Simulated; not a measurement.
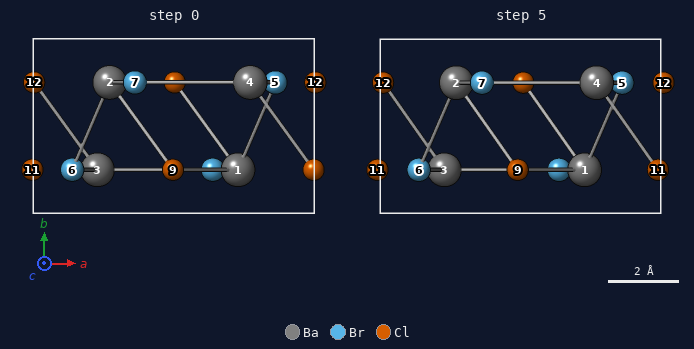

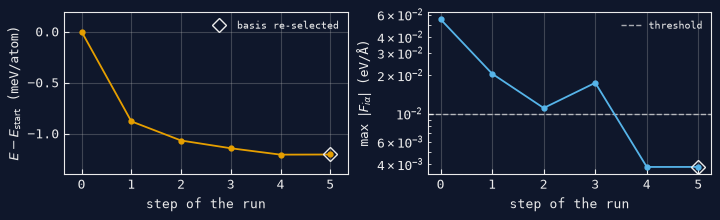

First and last geometry of a relaxation of crystalline BaBrCl (built on the database type), with the history of the run. A ball-and-stick model of the cell of the calculation, seen along the c axis.

Case: structure listed in a database for this formula (Pnma, No. 62).

These are results of DFT PBE, scalar-relativistic, plane waves, PAW, not measurements. Settings: plane-wave cutoff 420 eV; k-point mesh 4 × 6 × 4; occupations gaussian; smearing width 0.02 eV; no spin polarisation; cell and atoms relaxed; force threshold 0.01 eV/Å; at most 80 steps.

Q: Read the history and describe the run.

A: It converged. The largest moves relative to the cell, 0.069 Å, are those of Cl atoms. By element the largest moves are Cl 0.069 Å, Br 0.057 Å, Ba 0.053 Å. Cell: a 8.148 → 8.128 Å (−0.2 %), b 5.062 → 5.053 Å (−0.2 %), c 10.286 → 10.316 Å (+0.3 %). Volume −0.1 %. Near-neighbour distances that change, for instance: Ba–Cl 3.176 → 3.141 Å, Ba–Cl 3.113 → 3.080 Å, Ba–Br 3.343 → 3.323 Å, Ba–Br 3.319 → 3.328 Å. Bond angles that change, for instance: Ba–Br–Ba 102.5° → 104.5°. The space group stays Pnma (No. 62). Over 4 accepted moves (5 points after the start) the energy falls by 1.2 meV per atom. The largest force component goes from 0.055 to 0.0038 eV/Å. The pressure goes from −0.36 to 0.00 GPa. The SCF was repeated once at an unchanged geometry on a basis and grid sized afresh for the cell, which shifted the energy by less than 0.05 meV per atom at most. Cost: 6.7 min on 1 thread of Arm Neoverse V2, with other jobs on the host, peak memory 0.97 GiB.
